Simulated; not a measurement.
Structure data:

```xyz
7
Lattice="2.4650 0.0000 0.0000 -1.2325 2.1347 0.0000 0.0000 0.0000 25.7405" Properties=species:S:1:pos:R:3 pbc="T T T"
C     0.0000    0.0000    9.3086
C     0.0000    1.4231    9.3086
C     2.4650    0.0000   12.4093
C     1.2325    0.7116   12.6708
C     0.0000    0.0000   16.4320
C     0.0000    1.4231   16.4315
H     1.2325    0.7116   13.8380
```

Q: Say what kind of structure these coordinates give.

A: The formula is HC6. Cell content 1 H, 6 C; Z = 1. H is coordinated by one C at 1.17 Å. The contacts within bonding distance build C and HC2 layers parallel to (001).

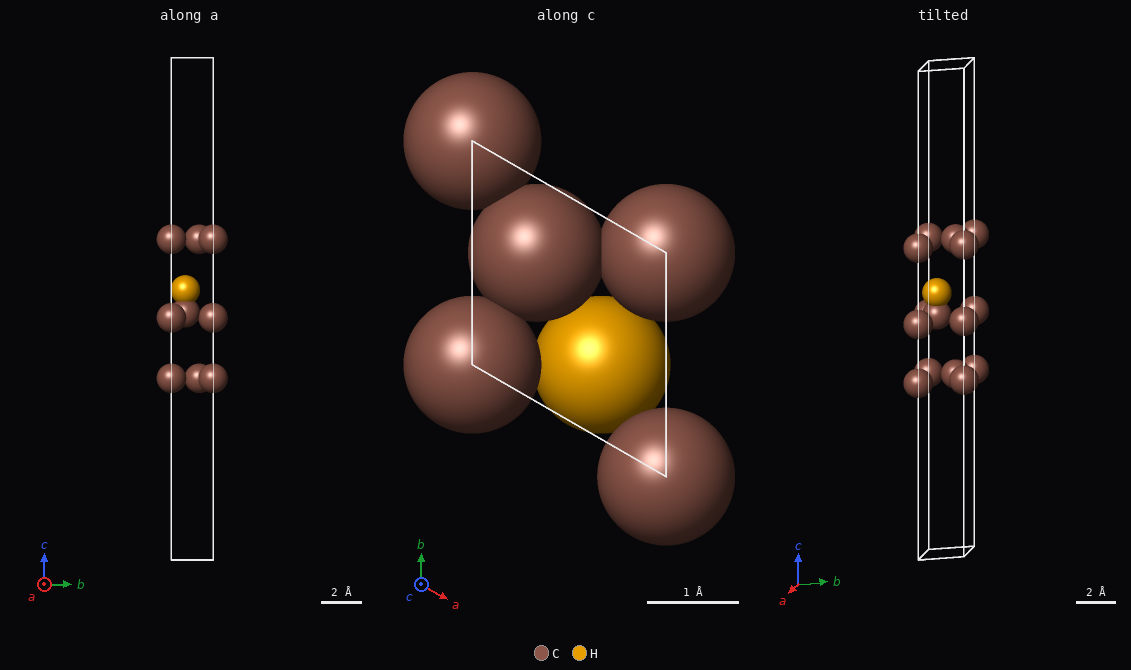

The crystal in a space-filling representation, seen along the a axis, along the c axis and slightly off an axis. The simulation cell is outlined; an atom on or near a face, edge or corner is repeated at each equivalent position.

Starting structure: a structure based on an entry of the Crystallography Open Database, from which, or from its relaxed cell, a slab was cut and an adsorbate added. The atoms were relaxed in a fixed cell with the program, DFT PBE+D3(BJ), scalar-relativistic, plane waves, PAW, but for two held in place.

Timing: the PBE+D3(BJ) relaxation behind this (7 atoms in its input) took 63 s (wall time) on one thread (processor not recorded). The program was a development build.
